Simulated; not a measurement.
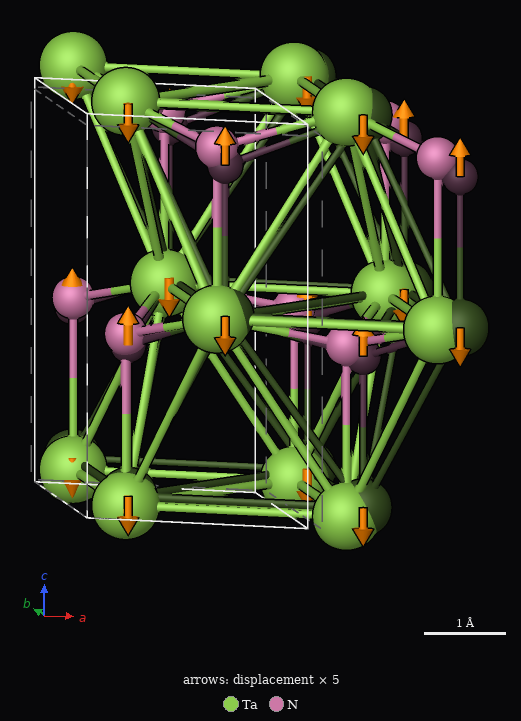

A symmetric starting cell of TaN, drawn pale, and a changed version of it, drawn solid. The orange arrows show how the atoms are displaced (without the part that the change of the cell carries along), magnified 5 times. Besides, the cell is strained by +2.9 % along c and −6.1 % across it (volume −9.2 %). The picture is a ball-and-stick view of the cell of the calculation, repeated 2 × 2 × 1 with one cell outlined, seen slightly off an axis.

Theory: DFT PBEsol, scalar-relativistic, plane waves, PAW. (plane-wave cutoff 420 eV; k-point mesh 15 × 15 × 8; occupations gaussian; smearing width 0.1 eV; no spin polarisation)

> Describe the displacements and the computed response.

Atoms are displaced by 0.10 Å relative to the cell. No relaxation follows. The starting cell wasn't computed here and needn't be at equilibrium, so the pressure needn't be due to the change alone. Among the bonded contacts that change: N–Ta 1.902 → 2.164 Å, Ta–Ta 3.050 → 2.865 Å, N–Ta 1.850 → 1.697 Å. The space group stays P6_3mc (No. 186). The pressure is 249.5 GPa (not all of it need come from the change, since the unchanged cell can be under pressure at this level too). The principal stresses (compression positive) are 84.5 GPa along c and 332.0 GPa across it. The largest forces, 8.4 eV/Å, act on Ta and N. The forces point straight back along the displacements (cosine −1.00).

The PBEsol single point behind this (4 atoms in its input) took 10 s of wall time on one thread (processor not recorded). The program was a development build.
